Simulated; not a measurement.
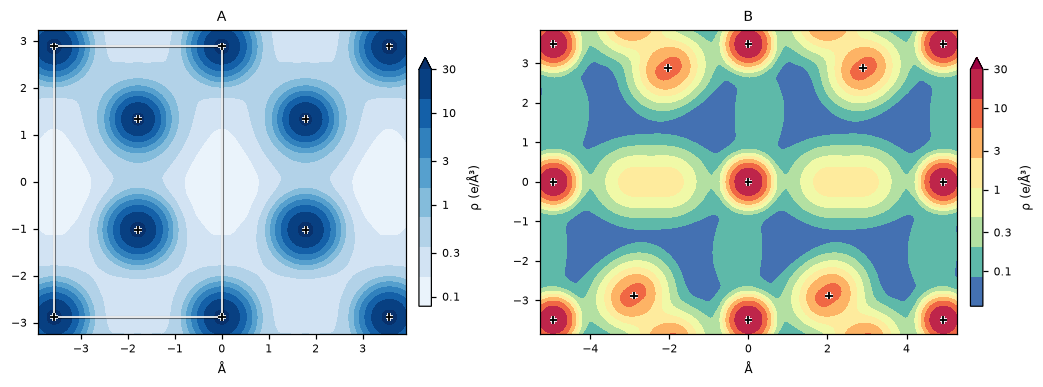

The valence pseudo-density of 2 systems, each on a plane through atoms (crosses mark nuclei in the plane).

All numbers below come from DFT PBEsol, scalar-relativistic, plane waves, PAW.

System 1: Fe$_{2}$As, the (010) plane of the conventional cell. Space group P4/nmm; spin-polarised.

System 2: MgO$_{2}$, the (011) plane of the conventional cell. Space group Pa-3; a structure from a database of computed crystals, not necessarily the ambient phase; changed on purpose from its base cell (volume × 1.06, shape and atoms relaxed); computed pressure about −7 GPa in this cell.

```cif
data_structure
_symmetry_space_group_name_H-M 'P 1'
_symmetry_Int_Tables_number 1
_cell_length_a 4.9358
_cell_length_b 4.9358
_cell_length_c 4.9358
_cell_angle_alpha 90.000
_cell_angle_beta 90.000
_cell_angle_gamma 90.000
_cell_volume 120.24
loop_
_atom_site_label
_atom_site_type_symbol
_atom_site_fract_x
_atom_site_fract_y
_atom_site_fract_z
_atom_site_occupancy
Mg1 Mg 0.00000 0.50000 0.50000 1
Mg2 Mg 0.50000 0.50000 0.00000 1
Mg3 Mg 0.50000 0.00000 0.50000 1
Mg4 Mg 0.00000 0.00000 0.00000 1
O1 O 0.41272 0.08728 0.91272 1
O2 O 0.08728 0.91272 0.41272 1
O3 O 0.91272 0.41272 0.08728 1
O4 O 0.58728 0.58728 0.58728 1
O5 O 0.41272 0.41272 0.41272 1
O6 O 0.08728 0.58728 0.91272 1
O7 O 0.91272 0.08728 0.58728 1
O8 O 0.58728 0.91272 0.08728 1
```

Question: Which map belongs to which system?

Answer: Panel A is system 1, Fe$_{2}$As: the plane holds Fe and As. Fe–As (2.35 Å): ρ at the midpoint is about 0.53 e/Å³. Panel B is system 2, MgO$_{2}$: the plane holds Mg and O. Mg–O (2.13 Å): the density is about 0.33 e/Å³ at the midpoint.

Wall time of the runs: PBEsol relaxation (12 atoms), 4.9 s on 4 threads; PBEsol cell relaxation (6 atoms), 2.3 min on 2 threads. They ran on Intel Xeon 6975P-C (Granite Rapids). Launch command of the longer: `dft run input.yaml --threads 2 --pin off --max-ram 5120MiB --backend cpu --events-out ev --progress --plain --runs-dir out`. Each time covers all that its run computed. The hosts were shared with other jobs. The program was a development build.
